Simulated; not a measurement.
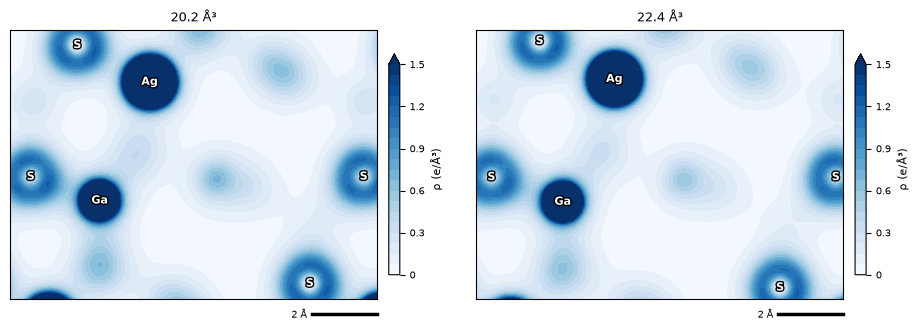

GaAgS₂. The valence pseudo-density of cells scaled evenly to different volumes (given per atom above each panel), on the (111) plane of each (indices in the axes of the cell below), at one length scale and on one colour scale.

A structure from a database of computed crystals, not necessarily the ambient phase.

Theory: Kohn-Sham DFT of a periodic cell, PBE, built-in PAW.

In a PAW calculation such maps are meaningful between the atoms, not at the nuclei.

The largest cell:

```xyz
8
Lattice="4.1200 -4.1206 0.0000 4.1200 4.1206 0.0000 -4.1126 0.0000 5.2656" Properties=species:S:1:pos:R:3 pbc="T T T"
Ag    1.9993    3.1073    2.6646
Ag    4.0556   -3.1073    0.0318
Ga    1.9885   -1.0279    2.6658
Ga    4.0448    1.0279    0.0330
S     5.9498    1.1974    1.3420
S     0.0928   -0.8783    3.9905
S     3.8935   -1.1974    3.9748
S     2.1491    0.8783    1.3577
```

| volume (Å³/atom) | Ga–S contact in the plane (Å) | ρ at its midpoint (e/Å³) | pressure (GPa) | gap on the mesh (eV) | 
| --- | --- | --- | --- | --- |
| 20.20 | 2.241 | 0.646 | 7.3 | 1.33 | 
| 20.63 | 2.256 | ? | ? | ? | 
| 22.35 | 2.317 | 0.575 | −0.5 | 0.93 | 

What values belong in the row with question marks?

Over the known rows ln ρ falls by 1.53 per Å of Ga–S distance (the line through the two), which gives 0.631 e/Å³ at 2.256 Å; the calculation gives 0.629 e/Å³. For the pressure, a straight line in volume between the neighbouring rows gives 5.7 GPa; the calculation gives 5.4, lower because pressure rises ever faster on compression. For the gap on the mesh, a straight line in volume between the neighbouring rows gives 1.25 eV; the calculation gives 1.25.

Time and hardware: 3 timed runs behind this (PBE single point; inputs of 8 atoms) took 18 to 20 s of wall time each, on 4 threads of AMD EPYC 7R43 (Zen 3). Launch command: `dft run input.yaml --threads 4 --pin off --max-ram 10240MiB --backend cpu --events-out ev --progress --plain --runs-dir out`. The hosts were shared with other jobs. The program was a development build.
